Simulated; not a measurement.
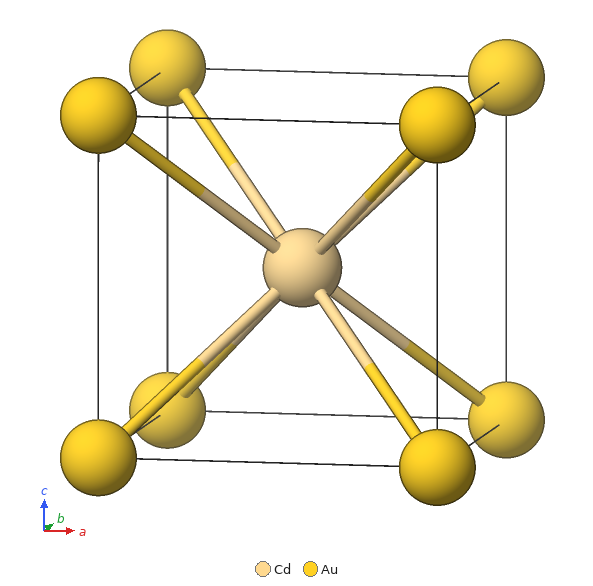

A ball-and-stick picture of a crystal structure, seen slightly off an axis. Atoms at the boundary of the conventional unit cell (the box) are drawn once for each face, edge or corner they touch. Cell: a = 3.389 Å, b = 3.389 Å, c = 3.389 Å, α = 90.00°, β = 90.00°, γ = 90.00°.

Chemical formula CdAu. Its lattice is primitive cubic, its space group Pm-3m (No. 221). Prototype: caesium chloride (CsCl, B2) type. The cell holds 2 atoms (1 Cd, 1 Au), Z = 1. Each Cd has eight Au in a cubic arrangement at about 2.9 Å. Around each Au lie eight Cd in a cubic arrangement at about 2.9 Å. The bonds build a three-dimensional framework.

The model was built from a structure as deposited in the Crystallography Open Database. Earlier steps of the study may have refined or changed the cell and positions. A calculation with the program used it as input.

The PBE single point behind this (2 atoms in its input) took 23 s on one thread of Arm Neoverse V1. The host was shared with other jobs. The program was a development build.
